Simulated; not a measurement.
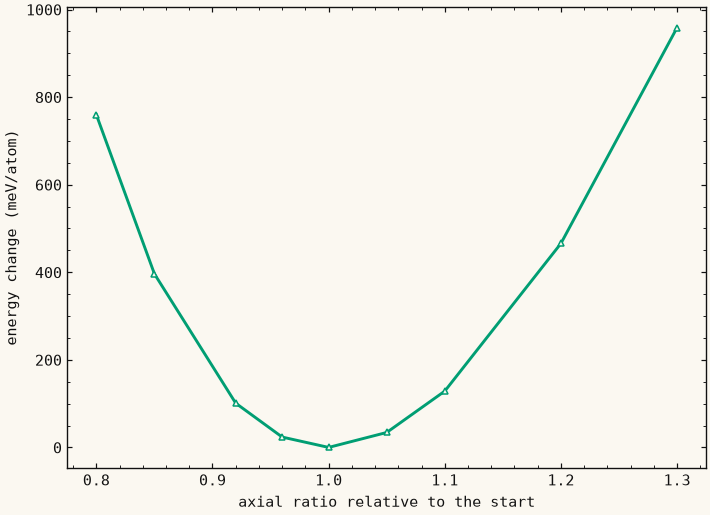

Plotted: energy change against relative axial ratio.

Method: deformation of a crystal at fixed volume, lengths along the axis scaled against those across it, fractional coordinates fixed, by plane-wave density functional theory with PAW datasets, free energies less that of the undisturbed cell, pressure positive in compression; scalar-relativistic. Level: PBEsol, no spin polarisation.

> For which of these solids was it computed?
A. TaN, P-6m2 (No. 187), 10.8 Å³/atom, path axial
B. MgO, Fm-3m (No. 225), 9.7 Å³/atom, path tetragonal
C. Ti, P6_3/mmc (No. 194), 17.7 Å³/atom, path axial

A, TaN: energy change from 0 meV/atom to 959 meV/atom. The others give: MgO, energy change from 0 meV/atom to 1392 meV/atom; Ti, energy change from 0 meV/atom to 204 meV/atom.

For MgO, limits of the calculation: reference crystal is not relaxed.

For TaN, limits of the calculation: reference crystal is not relaxed; the atomic fractions, and in a volume scan the shape, are frozen while scaling, which makes layered, chain and framework solids too stiff.

For Ti, limits of the calculation: reference crystal is not relaxed; the atomic fractions, and in a volume scan the shape, are frozen while scaling, which makes layered, chain and framework solids too stiff.

Timing: 31 of the runs behind this (PBEsol single point; inputs of 2 atoms) took 0.86 to 16 s of wall time each (median 9 s), on one thread of Arm Neoverse V2 or Intel Xeon Platinum 8488C (Sapphire Rapids). Launch command: `dft run input.yaml --threads 1 --pin off --max-ram 2560MiB --backend cpu --events-out ev --progress --plain --runs-dir out`. The hosts were shared with other jobs. The program was a development build.
